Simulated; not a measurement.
## Geometry relaxation of Ga12H10CN12Cl2O (part 1 of 6)

- system: Ga12H10CN12Cl2O (slab, 38 atoms in the cell)
- method: DFT PBE+D3(BJ), scalar-relativistic, plane waves, PAW, no spin polarisation

The structure derives from an entry of the Crystallography Open Database. The input holds or restrains some coordinates. It belongs to a series of runs on one base structure; here: 1 MeOH a cell, donor, over a top Cl site.

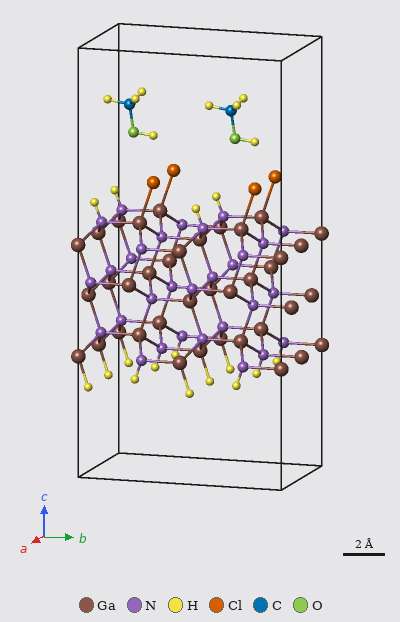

The structure as given in the input (ball-and-stick view of the 1 × 2 repeat of the cell, with the vacuum cut short, seen slightly off an axis). An atom can appear more than once, as a periodic image.

Input file:
```yaml
crystal:
  lattice:
    - [6.3931260417, 0.0, 0.0]
    - [0.0, 5.2085710379, 0.0]
    - [0.0, 0.0, 29.9522935026]
  atoms:
    - { symbol: Ga, position: [0.5, 0.000811033, 0.3159623959] }
    - { symbol: Ga, position: [0.0, 0.000811033, 0.3159623959] }
    - { symbol: "N", position: [0.5, 0.624188967, 0.3159623959] }
    - { symbol: "N", position: [0.0, 0.624188967, 0.3159623959] }
    - { symbol: Ga, position: [0.75, 0.500811033, 0.3467703292] }
    - { symbol: Ga, position: [0.25, 0.500811033, 0.3467703292] }
    - { symbol: "N", position: [0.75, 0.124188967, 0.3467703292] }
    - { symbol: "N", position: [0.25, 0.124188967, 0.3467703292] }
    - { symbol: Ga, position: [0.75, 0.000811033, 0.4083861959] }
    - { symbol: Ga, position: [0.25, 0.000811033, 0.4083861959] }
    - { symbol: "N", position: [0.75, 0.624188967, 0.4083861959] }
    - { symbol: "N", position: [0.25, 0.624188967, 0.4083861959] }
    - { symbol: Ga, position: [0.0, 0.4994351435, 0.4394945236] }
    - { symbol: Ga, position: [0.5, 0.4994351435, 0.4394945236] }
    - { symbol: "N", position: [0.0, 0.1231130324, 0.4397525593] }
    - { symbol: "N", position: [0.5, 0.1231130324, 0.4397525593] }
    - { symbol: Ga, position: [0.0, -0.00231276, 0.5010831413] }
    - { symbol: Ga, position: [0.5, -0.00231276, 0.5010831413] }
    - { symbol: "N", position: [0.0, 0.6237344443, 0.5009526275] }
    - { symbol: "N", position: [0.5, 0.6237344443, 0.5009526275] }
    - { symbol: Ga, position: [0.25, 0.5055448176, 0.5328686562] }
    - { symbol: Ga, position: [0.75, 0.5055448176, 0.5328686562] }
    - { symbol: "N", position: [0.25, 0.130117002, 0.530391768] }
    - { symbol: "N", position: [0.75, 0.130117002, 0.530391768] }
    - { symbol: H, position: [0.5, 0.0969077544, 0.2659384206] }
    - { symbol: H, position: [0.0, 0.0969077544, 0.2659384206] }
    - { symbol: H, position: [0.5, 0.557139993, 0.2838189914] }
    - { symbol: H, position: [0.0, 0.557139993, 0.2838189914] }
    - { symbol: Cl, position: [0.25, 0.640128178, 0.6015240702] }
    - { symbol: Cl, position: [0.75, 0.640128178, 0.6015240702] }
    - { symbol: H, position: [0.25, 0.0593883862, 0.5625744811] }
    - { symbol: H, position: [0.75, 0.0593883862, 0.5625744811] }
    - { symbol: C, position: [0.7752394411, 0.4151788273, 0.7303522683] }
    - { symbol: O, position: [0.7709808461, 0.4531120445, 0.6841387789] }
    - { symbol: H, position: [0.9064846169, 0.5249461973, 0.7454629643] }
    - { symbol: H, position: [0.7984642872, 0.2080173347, 0.7373867881] }
    - { symbol: H, position: [0.6247062642, 0.4773309597, 0.7454629643] }
    - { symbol: H, position: [0.75, 0.640128178, 0.6796483047] }
basis:
  ecutwfc: 420
kpoints:
  mp_grid: { grid: [3, 3, 1] }
hamiltonian:
  xc: pbe
  dispersion: d3bj
scf:
  occupations: { method: gaussian, width: 0.05 }
output:
  forces: true
  eigenvalues: true
  write_density: true
  write_potential: true
  elf: true
  volumetric_format: npy
relax:
  adjacent_minimum: "off"
  f_tol: 0.04
  max_steps: 100
  constraints: [{ sites: [0, 1, 2, 3, 4, 5, 6, 7, 8, 9, 10, 11] }]
efield:
  axis: 3
  dipole_correction: true
  ramp_width: 0.04
```

Command:
```bash
dft run input.yaml --threads 4 --pin off --max-ram 10240MiB --backend cpu --events-out ev --progress --plain --runs-dir out
```

The program's output:
```
Engine: dft, x86_64-unknown-linux-gnu
Pseudopotentials: kind: paw
Pseudopotential: Ga, paw, valence charge 13, recommended cutoff 420 eV (normal), Ga.paw
Pseudopotential: N, paw, valence charge 5, recommended cutoff 420 eV (normal), N.paw
Pseudopotential: H, paw, valence charge 1, recommended cutoff 420 eV (normal), H.paw
Pseudopotential: Cl, paw, valence charge 7, recommended cutoff 420 eV (normal), Cl.paw
Pseudopotential: C, paw, valence charge 4, recommended cutoff 420 eV (normal), C.paw
Pseudopotential: O, paw, valence charge 6, recommended cutoff 420 eV (normal), O.paw
Functional definition: PBE
  parameter kappa = 0.804
  parameter beta = 0.06672455060314922
  exchange = pbe_x(kappa = kappa, mu = beta*pi^2/3)
  correlation = pbe_c(beta = beta)
Crystal: 38 atoms, lattice volume = 997.383 Å³
Basis set: ecut = 420 eV, 19541 PW (Γ), exchange–correlation on 90×72×432 points (8 copies of the dense FFT grid, shifted against one another)
Bands: 163, of which v1, the nominal top of the filled ones, is band 125 counted from 1 (124 counted from 0)
Symmetry: 1 space group operations
Space group: P1 (ITA 1), of the structure as read, at distance tolerance 1.0e-4 Å
k-points: 5 of 9 (time reversal used)
Non-local potential: Ga, projectors of the file, l = 0: 2, l = 1: 2, l = 2: 3, l = 3: 1
Non-local potential: N, projectors of the file, l = 0: 2, l = 1: 2, l = 2: 1
Non-local potential: H, projectors of the file, l = 0: 2, l = 1: 1
Non-local potential: Cl, projectors of the file, l = 0: 2, l = 1: 2, l = 2: 2
Non-local potential: C, projectors of the file, l = 0: 2, l = 1: 2, l = 2: 1
Non-local potential: O, projectors of the file, l = 0: 2, l = 1: 2, l = 2: 1
PAW form: soft (Blöchl's): semilocal exchange-correlation on the pseudo side does not see the compensation charge
PAW one-centre angular grid: Ga, 590 points (default); XC on 64 Gauss nodes
PAW one-centre angular grid: N, 110 points (default); XC on 64 Gauss nodes
PAW one-centre angular grid: H, 110 points (default); XC on 64 Gauss nodes
PAW one-centre angular grid: Cl, 110 points (default); XC on 64 Gauss nodes
PAW one-centre angular grid: C, 110 points (default); XC on 64 Gauss nodes
PAW one-centre angular grid: O, 110 points (default); XC on 64 Gauss nodes
Initial density: superposition of atomic densities (neutral atoms: chi_scale 0, normalization atom), corrected by the library's trained network
Initial wavefunctions: pseudopotential atomic-orbital guess
Functional: x = pbe(κ = 0.804, μ = 0.2195149727645171), c = pbe(β = 0.06672455060314922)
SCF iter   1: F=—  HF=-53159.956764 eV  |F-HF|=—  |Δ(HF+E_count)|=         —  Δρ=2.36e-3  dr2=2.58e-1  ethr=1.77e-3  p=0.083 e·Å  D=1.50e-2 V/Å  ΔV_dip=-0.45 eV  dr2_dipole=4.46e-2  V_vac-E_F(+/−)=4.06/4.51 eV  ⟨swp⟩=6.4  Hψ=3432  notcnv=0  defer=86
efield: sawtooth ramp at fractional position 0.9857 (placed from the atoms, in the widest stretch of the axis that holds none; the zero of the levels goes with the place), width 0.0400; the density the first Hamiltonian is built on has a dipole p = 0.083 e·Å; the dipole correction subtracts the counter field D = 1.50e-2 V/Å, which shifts the + side's vacuum level by -0.45 eV against the − side's; the planar-averaged density in the ramp window peaks in size at 7.3e-6 e/Å³
preconditioner: auto → Resta (q_TF=auto, 2.166 Å⁻¹)  ε∞=2.3  [insulator: Δε(μ)=2.544 eV  Ē_g=16.078 eV  σ=0.050 eV  W_gap=1.00  n_scr=170 (ndim 8)  ℏωp=18.6 eV  f_vac=0.580  D(μ)=0.00/eV (n_scr^D=0)  ε∞_Penn≈2.3  vacuum switching on, ρ_ref=1.9e-2 e/Å³]
SCF iter   2: F=—  HF=-53159.894366 eV  |F-HF|=—  |Δ(HF+E_count)|=   6.24e-2  Δρ=1.58e-3  dr2=2.85e-2  ethr=1.03e-4  p=-0.086 e·Å  D=-1.55e-2 V/Å  ΔV_dip=0.47 eV  dr2_dipole=1.18e-4  V_vac-E_F(+/−)=4.65/4.18 eV  ⟨swp⟩=3.0  Hψ=1599  notcnv=0  defer=161
SCF iter   3: F=—  HF=-53159.889242 eV  |F-HF|=—  |Δ(HF+E_count)|=   5.12e-3  Δρ=5.61e-4  dr2=5.19e-3  ethr=1.14e-5  p=-0.080 e·Å  D=-1.46e-2 V/Å  ΔV_dip=0.44 eV  dr2_dipole=3.16e-4  V_vac-E_F(+/−)=4.69/4.26 eV  ⟨swp⟩=2.0  Hψ=1462  notcnv=0  defer=161
SCF iter   4: F=—  HF=-53159.888910 eV  |F-HF|=—  |Δ(HF+E_count)|=   3.32e-4  Δρ=3.59e-4  dr2=1.55e-3  ethr=2.08e-6  p=-0.093 e·Å  D=-1.70e-2 V/Å  ΔV_dip=0.51 eV  dr2_dipole=8.33e-5  V_vac-E_F(+/−)=4.75/4.24 eV  ⟨swp⟩=2.0  Hψ=1354  notcnv=0  defer=161
SCF iter   5: F=—  HF=-53159.888735 eV  |F-HF|=—  |Δ(HF+E_count)|=   1.75e-4  Δρ=9.10e-5  dr2=8.43e-5  ethr=6.22e-7  p=-0.104 e·Å  D=-1.88e-2 V/Å  ΔV_dip=0.56 eV  dr2_dipole=1.51e-7  V_vac-E_F(+/−)=4.78/4.22 eV  ⟨swp⟩=2.0  Hψ=1240  notcnv=0  defer=161
SCF iter   6: F=-53159.888756 eV  HF=-53159.888754 eV  |F-HF|=2.44e-6  |Δ(HF+E_count)|=   1.93e-5  Δρ=3.32e-5  dr2=8.06e-6  ethr=1.60e-8  p=-0.104 e·Å  D=-1.89e-2 V/Å  ΔV_dip=0.57 eV  dr2_dipole=2.39e-9  V_vac-E_F(+/−)=4.79/4.22 eV  ⟨swp⟩=25.6  Hψ=10179  notcnv=0
SCF 1 converged in 6 iterations: F = -53159.888756 eV  dr2 = 8.06e-6
  greatest PAW one-centre occupation: 0.995 electrons in one spin orbital (limit 2), on the Ga atom at site 4 (counted from 0), in its partial waves of l = 2
relax step   1: F+E_penalty+E_count = -53159.88875639 eV  Δ(F+E_penalty+E_count) = +0.000e0 eV  max|allowed force component| = 1.062e0 eV/Å  Δτ_max = 0.0000 Å  (6 SCF iters, dr2 threshold 4.00e-5 eV, accepted)
Initial density: handed on by an earlier stage of this run
Initial wavefunctions: those handed on with the density
iter 1 solved again at ethr=3.57e-4 eV; its pass at ethr=3.10e-3 eV (dr2=8.92e-1 eV) is discarded
SCF iter   1: F=—  HF=-53160.272798 eV  |F-HF|=—  |Δ(HF+E_count)|=         —  Δρ=1.49e-2  dr2=8.99e-1  ethr=3.57e-4  p=-0.104 e·Å  D=-1.89e-2 V/Å  ΔV_dip=0.57 eV  dr2_dipole=3.01e-4  V_vac-E_F(+/−)=4.85/4.28 eV  ⟨swp⟩=1.2  Hψ=3094  notcnv=0  defer=155
efield: sawtooth ramp at fractional position 0.9857 (handed on by an earlier solve), width 0.0400; the density the first Hamiltonian is built on has a dipole p = -0.104 e·Å; the dipole correction subtracts the counter field D = -1.89e-2 V/Å, which shifts the + side's vacuum level by +0.57 eV against the − side's; the planar-averaged density in the ramp window peaks in size at 2.4e-6 e/Å³
preconditioner: auto → Resta (q_TF=auto, 2.166 Å⁻¹)  ε∞=2.3  [insulator: Δε(μ)=2.135 eV  Ē_g=16.239 eV  σ=0.050 eV  W_gap=1.00  n_scr=170 (ndim 8)  ℏωp=18.6 eV  f_vac=0.581  D(μ)=0.00/eV (n_scr^D=0)  ε∞_Penn≈2.3  vacuum switching on, ρ_ref=1.9e-2 e/Å³]
SCF iter   2: F=—  HF=-53160.083712 eV  |F-HF|=—  |Δ(HF+E_count)|=   1.89e-1  Δρ=6.85e-3  dr2=1.66e-1  ethr=3.57e-4  p=-0.133 e·Å  D=-2.42e-2 V/Å  ΔV_dip=0.72 eV  dr2_dipole=1.02e-4  V_vac-E_F(+/−)=4.97/4.25 eV  ⟨swp⟩=2.2  Hψ=1293  notcnv=0  defer=155
SCF iter   3: F=—  HF=-53160.069066 eV  |F-HF|=—  |Δ(HF+E_count)|=   1.46e-2  Δρ=2.12e-3  dr2=2.99e-2  ethr=6.62e-5  p=-0.145 e·Å  D=-2.63e-2 V/Å  ΔV_dip=0.79 eV  dr2_dipole=4.25e-4  V_vac-E_F(+/−)=5.06/4.27 eV  ⟨swp⟩=2.4  Hψ=1584  notcnv=0  defer=159
SCF iter   4: F=—  HF=-53160.063001 eV  |F-HF|=—  |Δ(HF+E_count)|=   6.06e-3  Δρ=4.89e-4  dr2=1.25e-3  ethr=1.20e-5  p=-0.121 e·Å  D=-2.19e-2 V/Å  ΔV_dip=0.66 eV  dr2_dipole=2.73e-6  V_vac-E_F(+/−)=4.90/4.25 eV  ⟨swp⟩=3.0  Hψ=1324  notcnv=0  defer=159
SCF iter   5: F=—  HF=-53160.063099 eV  |F-HF|=—  |Δ(HF+E_count)|=   9.73e-5  Δρ=1.27e-4  dr2=1.61e-4  ethr=5.02e-7  p=-0.111 e·Å  D=-2.02e-2 V/Å  ΔV_dip=0.60 eV  dr2_dipole=1.00e-6  V_vac-E_F(+/−)=4.85/4.25 eV  ⟨swp⟩=2.0  Hψ=1309  notcnv=0  defer=160
SCF iter   6: F=-53160.063074 eV  HF=-53160.063080 eV  |F-HF|=5.83e-6  |Δ(HF+E_count)|=   1.87e-5  Δρ=4.69e-5  dr2=1.66e-5  ethr=2.82e-8  p=-0.110 e·Å  D=-1.99e-2 V/Å  ΔV_dip=0.60 eV  dr2_dipole=7.79e-8  V_vac-E_F(+/−)=4.85/4.25 eV  ⟨swp⟩=21.6  Hψ=9349  notcnv=0
SCF 2 converged in 6 iterations: F = -53160.063074 eV  dr2 = 1.66e-5
[... from here on the iterations of each SCF are left out, up to the last one ...]
relax step   2: F+E_penalty+E_count = -53160.06307406 eV  Δ(F+E_penalty+E_count) = -1.743e-1 eV  max|allowed force component| = 4.529e-1 eV/Å  Δτ_max = 0.1947 Å  (6 SCF iters, dr2 threshold 7.05e-5 eV, accepted)
[... from here on the SCF iterations and repeated set-up lines of each step are left out, up to the last step ...]
SCF 3 converged in 6 iterations: F = -53160.113913 eV  dr2 = 1.24e-5
relax step   3: F+E_penalty+E_count = -53160.11391262 eV  Δ(F+E_penalty+E_count) = -5.084e-2 eV  max|allowed force component| = 2.291e-1 eV/Å  Δτ_max = 0.1908 Å  (6 SCF iters, dr2 threshold 1.28e-5 eV, accepted)
SCF 4 converged in 6 iterations: F = -53160.142178 eV  dr2 = 8.27e-6
relax step   4: F+E_penalty+E_count = -53160.14217808 eV  Δ(F+E_penalty+E_count) = -2.827e-2 eV  max|allowed force component| = 2.221e-1 eV/Å  Δτ_max = 0.1964 Å  (6 SCF iters, dr2 threshold 9.54e-6 eV, accepted)
SCF 5 converged in 6 iterations: F = -53160.161643 eV  dr2 = 6.09e-6
relax step   5: F+E_penalty+E_count = -53160.16164301 eV  Δ(F+E_penalty+E_count) = -1.946e-2 eV  max|allowed force component| = 2.260e-1 eV/Å  Δτ_max = 0.1976 Å  (6 SCF iters, dr2 threshold 1.26e-5 eV, accepted)
SCF 6 converged in 6 iterations: F = -53160.171944 eV  dr2 = 2.95e-6
relax step   6: F+E_penalty+E_count = -53160.17194420 eV  Δ(F+E_penalty+E_count) = -1.030e-2 eV  max|allowed force component| = 2.085e-1 eV/Å  Δτ_max = 0.1903 Å  (6 SCF iters, dr2 threshold 4.80e-5 eV, accepted)
SCF 7 converged in 5 iterations: F = -53160.192715 eV  dr2 = 3.23e-5
relax step   7: F+E_penalty+E_count = -53160.19271469 eV  Δ(F+E_penalty+E_count) = -2.077e-2 eV  max|allowed force component| = 6.899e-2 eV/Å  Δτ_max = 0.2000 Å  (5 SCF iters, dr2 threshold 3.70e-5 eV, accepted)
SCF 8 converged in 8 iterations: F = -53160.206046 eV  dr2 = 9.62e-8
relax step   8: F+E_penalty+E_count = -53160.20604643 eV  Δ(F+E_penalty+E_count) = -1.333e-2 eV  max|allowed force component| = 6.347e-2 eV/Å  Δτ_max = 0.1944 Å  (8 SCF iters, accepted)
SCF 9 converged in 8 iterations: F = -53160.218219 eV  dr2 = 3.20e-8
relax step   9: F+E_penalty+E_count = -53160.21821870 eV  Δ(F+E_penalty+E_count) = -1.217e-2 eV  max|allowed force component| = 6.212e-2 eV/Å  Δτ_max = 0.1950 Å  (8 SCF iters, accepted)
SCF 10 converged in 6 iterations: F = -53160.230707 eV  dr2 = 1.99e-6
relax step  10: F+E_penalty+E_count = -53160.23070677 eV  Δ(F+E_penalty+E_count) = -1.249e-2 eV  max|allowed force component| = 6.146e-2 eV/Å  Δτ_max = 0.1962 Å  (6 SCF iters, dr2 threshold 3.27e-6 eV, accepted)
SCF 11 converged in 6 iterations: F = -53160.242690 eV  dr2 = 2.73e-6
relax step  11: F+E_penalty+E_count = -53160.24269031 eV  Δ(F+E_penalty+E_count) = -1.198e-2 eV  max|allowed force component| = 4.267e-2 eV/Å  Δτ_max = 0.1948 Å  (6 SCF iters, dr2 threshold 3.62e-6 eV, accepted)
SCF 12 converged in 10 iterations: F = -53160.253037 eV  dr2 = 7.36e-10
relax step  12: F+E_penalty+E_count = -53160.25303705 eV  Δ(F+E_penalty+E_count) = -1.035e-2 eV  max|allowed force component| = 2.696e-2 eV/Å  Δτ_max = 0.1950 Å  (10 SCF iters, accepted)
SCF 13 converged in 8 iterations: F = -53160.260484 eV  dr2 = 5.58e-8
relax step  13: F+E_penalty+E_count = -53160.26048364 eV  Δ(F+E_penalty+E_count) = -7.447e-3 eV  max|allowed force component| = 4.727e-2 eV/Å  Δτ_max = 0.1935 Å  (8 SCF iters, accepted)
SCF 14 converged in 8 iterations: F = -53160.265084 eV  dr2 = 4.47e-8
relax step  14: F+E_penalty+E_count = -53160.26508398 eV  Δ(F+E_penalty+E_count) = -4.600e-3 eV  max|allowed force component| = 1.055e-1 eV/Å  Δτ_max = 0.1934 Å  (8 SCF iters, accepted)
SCF 15 converged in 6 iterations: F = -53160.269081 eV  dr2 = 7.89e-6
relax step  15: F+E_penalty+E_count = -53160.26908112 eV  Δ(F+E_penalty+E_count) = -3.997e-3 eV  max|allowed force component| = 2.155e-1 eV/Å  Δτ_max = 0.1947 Å  (6 SCF iters, dr2 threshold 1.11e-5 eV, accepted)
SCF 16 converged in 5 iterations: F = -53160.275170 eV  dr2 = 4.57e-5
relax step  16: F+E_penalty+E_count = -53160.27516993 eV  Δ(F+E_penalty+E_count) = -6.089e-3 eV  max|allowed force component| = 2.601e-1 eV/Å  Δτ_max = 0.1902 Å  (5 SCF iters, dr2 threshold 4.64e-5 eV, accepted)
SCF 17 converged in 5 iterations: F = -53160.277520 eV  dr2 = 1.96e-5
relax step  17: F+E_penalty+E_count = -53160.27751994 eV  Δ(F+E_penalty+E_count) = -2.350e-3 eV  max|allowed force component| = 5.005e-1 eV/Å  Δτ_max = 0.1904 Å  (5 SCF iters, dr2 threshold 6.77e-5 eV, accepted)
SCF 18 converged in 5 iterations: F = -53160.291695 eV  dr2 = 2.18e-5
relax step  18: F+E_penalty+E_count = -53160.29169532 eV  Δ(F+E_penalty+E_count) = -1.418e-2 eV  max|allowed force component| = 3.766e-1 eV/Å  Δτ_max = 0.1767 Å  (5 SCF iters, dr2 threshold 1.00e-4 eV, accepted)
SCF 19 converged in 5 iterations: F = -53160.308832 eV  dr2 = 4.34e-5
relax step  19: F+E_penalty+E_count = -53160.30883243 eV  Δ(F+E_penalty+E_count) = -1.714e-2 eV  max|allowed force component| = 3.574e-1 eV/Å  Δτ_max = 0.1946 Å  (5 SCF iters, dr2 threshold 8.03e-5 eV, accepted)
SCF 20 converged in 5 iterations: F = -53160.325652 eV  dr2 = 3.18e-5
relax step  20: F+E_penalty+E_count = -53160.32565219 eV  Δ(F+E_penalty+E_count) = -1.682e-2 eV  max|allowed force component| = 3.324e-1 eV/Å  Δτ_max = 0.1956 Å  (5 SCF iters, dr2 threshold 7.23e-5 eV, accepted)
SCF 21 converged in 5 iterations: F = -53160.345274 eV  dr2 = 4.95e-5
relax step  21: F+E_penalty+E_count = -53160.34527429 eV  Δ(F+E_penalty+E_count) = -1.962e-2 eV  max|allowed force component| = 3.029e-1 eV/Å  Δτ_max = 0.1944 Å  (5 SCF iters, dr2 threshold 9.56e-5 eV, accepted)
SCF 22 converged in 5 iterations: F = -53160.366291 eV  dr2 = 4.50e-5
relax step  22: F+E_penalty+E_count = -53160.36629066 eV  Δ(F+E_penalty+E_count) = -2.102e-2 eV  max|allowed force component| = 2.525e-1 eV/Å  Δτ_max = 0.1965 Å  (5 SCF iters, dr2 threshold 7.62e-5 eV, accepted)
SCF 23 converged in 5 iterations: F = -53160.380773 eV  dr2 = 4.34e-5
relax step  23: F+E_penalty+E_count = -53160.38077328 eV  Δ(F+E_penalty+E_count) = -1.448e-2 eV  max|allowed force component| = 5.535e-1 eV/Å  Δτ_max = 0.1950 Å  (5 SCF iters, dr2 threshold 4.43e-5 eV, accepted)
SCF 24 converged in 5 iterations: F = -53160.400841 eV  dr2 = 4.99e-5
relax step  24: F+E_penalty+E_count = -53160.40084085 eV  Δ(F+E_penalty+E_count) = -2.007e-2 eV  max|allowed force component| = 1.593e-1 eV/Å  Δτ_max = 0.1947 Å  (5 SCF iters, dr2 threshold 1.00e-4 eV, accepted)
SCF 25 converged in 8 iterations: F = -53160.410653 eV  dr2 = 7.26e-8
```

Run time: the PBE+D3(BJ) relaxation behind this (38 atoms in its input) took 22 min (wall time) on 4 threads of Intel Xeon Platinum 8259CL (Skylake/Cascade Lake), with a peak memory of 3.4 GiB. The host was shared with other jobs. The program was a development build.
